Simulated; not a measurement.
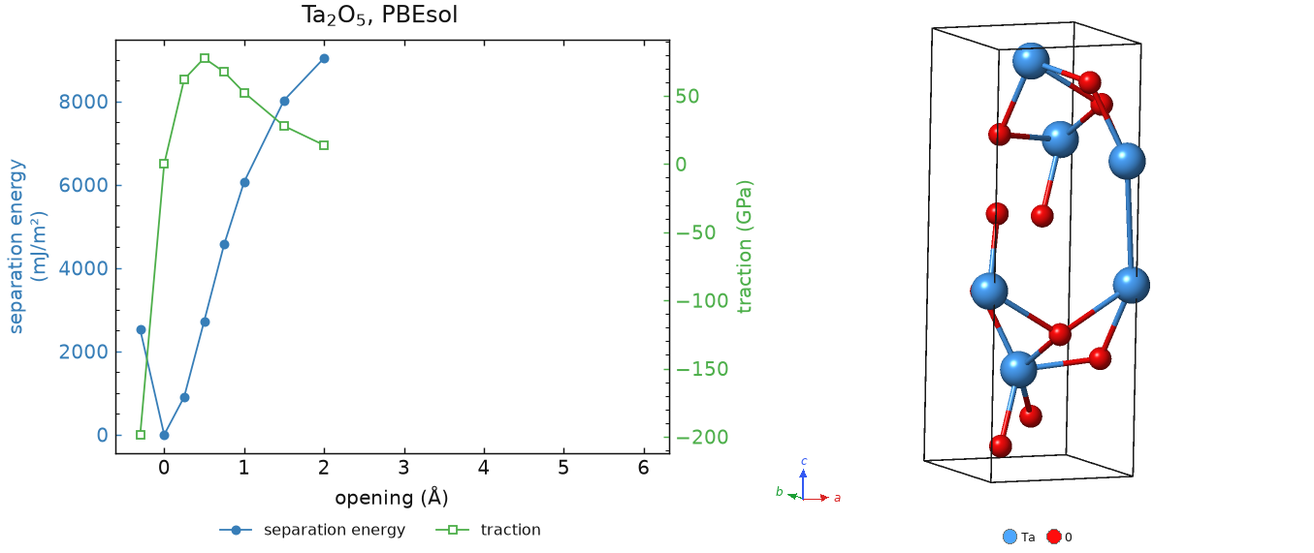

The picture above shows the separation energy and traction against opening for Ta₂O₅, space group C2 (No. 5). The cell is drawn beside the plot.

Starting cell:
```
CELL_PARAMETERS angstrom
-2.96215 2.53804 -0.01669
-2.96215 -2.53804 -0.01669
0.56667 0.00000 10.20793
ATOMIC_POSITIONS crystal
Ta 0.91491 0.99515 0.73007
Ta 0.41491 0.49515 0.23007
Ta 0.50485 0.58509 0.93783
Ta 0.00485 0.08509 0.43783
O 0.69255 0.10158 0.90969
O 0.19255 0.60158 0.40969
O 0.23689 0.36621 0.06211
O 0.73689 0.86621 0.56211
O 0.97760 0.52240 0.83395
O 0.47760 0.02240 0.33395
O 0.13379 0.26311 0.60579
O 0.63379 0.76311 0.10579
O 0.39842 0.80745 0.75821
O 0.89842 0.30745 0.25821
```

Calculation: rigid opening of a crystal across a plane by lengthening cell vector c along the normal, one cut a cell, unrelaxed, by plane-wave density functional theory with PAW datasets, free energies less that of the undisturbed cell; scalar-relativistic. Level: PBEsol, no spin polarisation.

```json
{"setting": "wave cutoff", "value": "420 eV"}
{"setting": "k mesh", "value": "7×7×3"}
{"setting": "occupations", "value": "Gaussian"}
{"setting": "smearing width", "value": "0.05 eV"}
{"setting": "k shift", "value": "(0, 0, 0) (mesh steps)"}
{"setting": "start", "value": "relaxed"}
{"setting": "height of the cut", "value": "0 (fraction of cell vector c)"}
```

The points at opening 3.00 Å, 4.50 Å and 6.00 Å are left out of the plot. What values does the calculation give there?

```
opening (Å)  separation energy (mJ/m²)  traction (GPa)
       3.00                     9745.4               3
       4.50                     9995.6               1
       6.00                    10086.2               0
```

Note: atoms far too close at some points of the scan; gap closes along the scan on a mesh chosen for the insulator; odd k mesh can miss points on the zone edge.

Run times: 11 of the runs behind this (PBEsol single point; inputs of 14 atoms) took 23 to 93 s of wall time each (median 45 s), on 2 threads of Intel Xeon Platinum 8488C (Sapphire Rapids). Launch command: `dft run input.yaml --threads 2 --pin off --max-ram 5120MiB --backend cpu --events-out ev --progress --plain --runs-dir out`. The hosts were shared with other jobs. The program was a development build.
